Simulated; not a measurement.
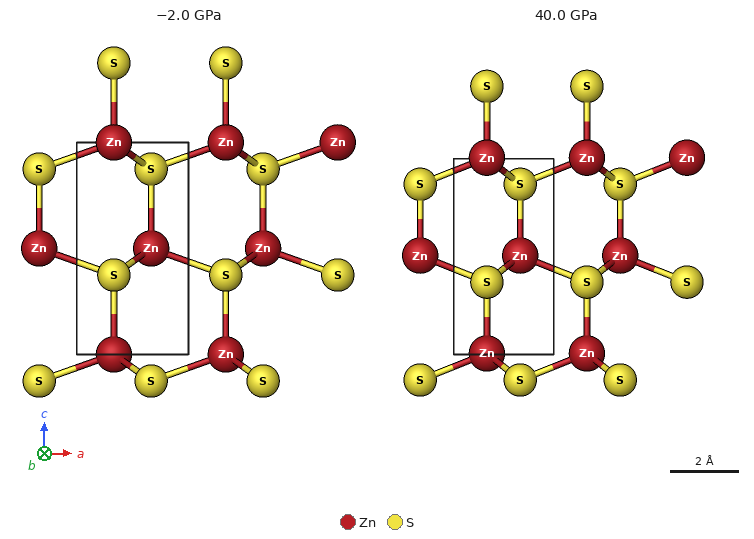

A crystal of ZnS (set up in P6_3mc), relaxed (cell and atoms) at several target pressures. The picture shows the first and the last member. A ball-and-stick model of the cell of the calculation, repeated 2 × 1 × 1 with one cell outlined, seen along the b axis.

Computed with an electronic-structure code: DFT PBEsol, scalar-relativistic, plane waves, PAW. Settings: plane-wave cutoff 420 eV; k-point mesh 12 × 12 × 6; occupations gaussian; smearing width 0.02 eV; no spin polarisation; cell and atoms relaxed; force threshold 0.008 eV/Å.

```
pressure (GPa)  volume (Å³/atom)  a (Å)  c (Å)  band gap (eV)
          −2.0            19.751  3.817  6.260           2.04
           0.0            19.221  3.782  6.207           2.16
           2.0            18.766  3.751  6.161           2.26
           5.0            18.174  3.709  6.101           2.40
          10.0                 ?      ?      ?              ?
          20.0            16.156  3.555  5.903           2.90
          40.0            14.559  3.411  5.781           2.57
```

**Estimate the missing row from the others, and compare with the calculation.**

Murnaghan's form V = V₀(1 + B′P/B₀)^(−1/B′), with V₀ = 19.221 Å³ from the row at zero pressure, fits the other rows with B₀ = 79.9 GPa and B′ = 3.91 (largest miss 0.017 Å³). At 10.0 GPa it gives 19.221 × (1 + 3.91 × 10.0/79.9)^(−1/3.91) = 17.359 Å³ per atom. The calculation gives 17.365 Å³/atom (a = 3.650 Å, c = 6.020 Å). The estimate is 0.006 Å³/atom too low. For the gap a parabola through the rows 0.0, 2.0, 5.0 gives 2.61 eV, and the calculation 2.60 eV (semilocal gaps, lower than measured ones as a rule). From the first member to the last: S–Zn 2.344 → 2.106 Å.

The whole series:

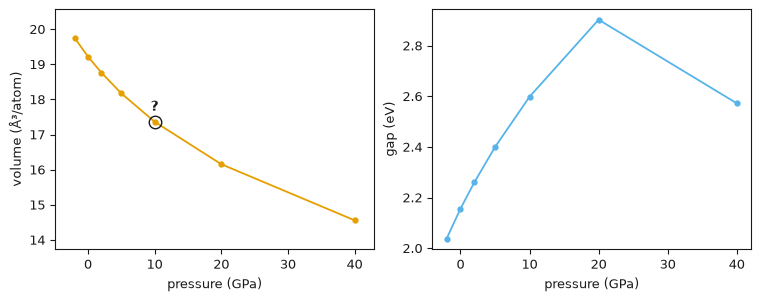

Cost: 7 of the runs behind this (inputs of 4 atoms) took 53 to 66 s of wall time each (median 60 s), on one thread of Arm Neoverse V1. Of these: PBEsol cell relaxation, 66 s. Launch command: `dft run input.yaml --threads 1 --pin off --max-ram 2560MiB --backend cpu --events-out ev --progress --plain --runs-dir out`. The hosts were shared, and the program was a development build.
